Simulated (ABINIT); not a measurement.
The ABINIT input:

```
# Datasets: ground state, then fixed potential
ndtset 2

# Pseudopotentials
pp_dirpath "./"
pseudos "Si.LDA_PW-JTH.xml, O.LDA_PW-JTH.xml"

# Structure
acell 3*1.0 Angstrom
rprim
     4.2331690000     0.0000000000     0.0000000000
     0.0000000000     4.2331690000     0.0000000000
     0.0000000000     0.0000000000     2.6934950000
ntypat 2
znucl 14 8
natom 6
typat 1 1 2 2 2 2
xred
     0.0000000000     0.0000000000     0.0000000000
     0.5000000000     0.5000000000     0.5000000000
     0.8068390000     0.1931610000     0.5000000000
     0.3068390000     0.3068390000     0.0000000000
     0.1931610000     0.8068390000     0.5000000000
     0.6931610000     0.6931610000     0.0000000000

# Plane-wave basis
ecut 625.861884 eV
pawecutdg 45.0

# Exchange and correlation
ixc 7

# Bands and occupations
occopt 3
tsmear 0.05 eV

# SCF cycle
nstep 100

# Output
iomode 3
prtwf 0
prteig 0
prtebands 0
enunit 1
prtden1 1

# Dataset 1
kptopt1 1
ngkpt1 6 6 10
nshiftk1 1
shiftk1 0.0 0.0 0.0
nband1 20
tolvrs1 1.0e-9

# Dataset 2: bands along G-X-M-G-Z-R-A-Z
iscf2 -2
getden2 1
nband2 26
nbdbuf2 4
tolwfr2 1.0e-11
kptopt2 -7
ndivsm2 8
prteig2 1
prtvol2 -3
kptbounds2
     0.0000000000     0.0000000000     0.0000000000
     0.0000000000     0.5000000000     0.0000000000
     0.5000000000     0.5000000000     0.0000000000
     0.0000000000     0.0000000000     0.0000000000
     0.0000000000     0.0000000000     0.5000000000
     0.0000000000     0.5000000000     0.5000000000
     0.5000000000     0.5000000000     0.5000000000
     0.0000000000     0.0000000000     0.5000000000
```

System: rutile-type SiO2, space group P4_2/mnm (No. 136), 6 atoms in the cell.

Level of theory: LDA, JTH PAW LDA v2.0, no spin polarisation, no spin-orbit coupling, 6×6×10 k mesh, 626 eV cutoff, Fermi-Dirac smearing of 0.05 eV; code ABINIT 10.8.3 (patched build).

What will the band structure and density of states look like? The path is Γ–X–M–Γ–Z–R–A–Z.

The material is gapped. The gap along this path is 4.95 eV and direct: both edges lie at Γ. The top valence level at Γ is a single band, not degenerate (spin aside). The direct gaps are 8.09 eV at A, 4.95 eV at Γ and 8.19 eV at X.

LDA, GGA and most meta-GGA functionals understate gaps. The cell is at −16 GPa in this functional. The usual form of SiO2 is α-quartz.

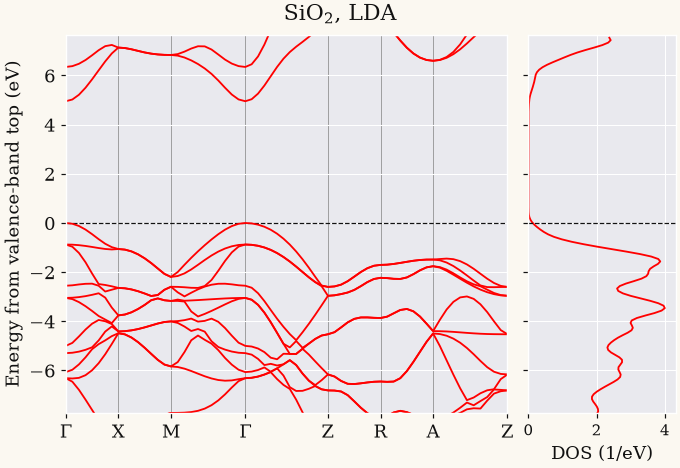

Band structure and density of states. Energies are counted from the top of the valence band. The path runs straight from each named point to the next. The DOS curve is built from the levels of the k mesh with Gaussians 0.55 eV wide, which also blur the band edges; ripples of that width can come from the mesh.

Timing: the LDA band structure behind this (6 atoms in its input) took 3.3 min of wall time on one thread of Intel Xeon Platinum 8375C (Ice Lake). Launch command: `abinit run.abi > log 2>&1`. The host was shared with other jobs, which can slow a run.
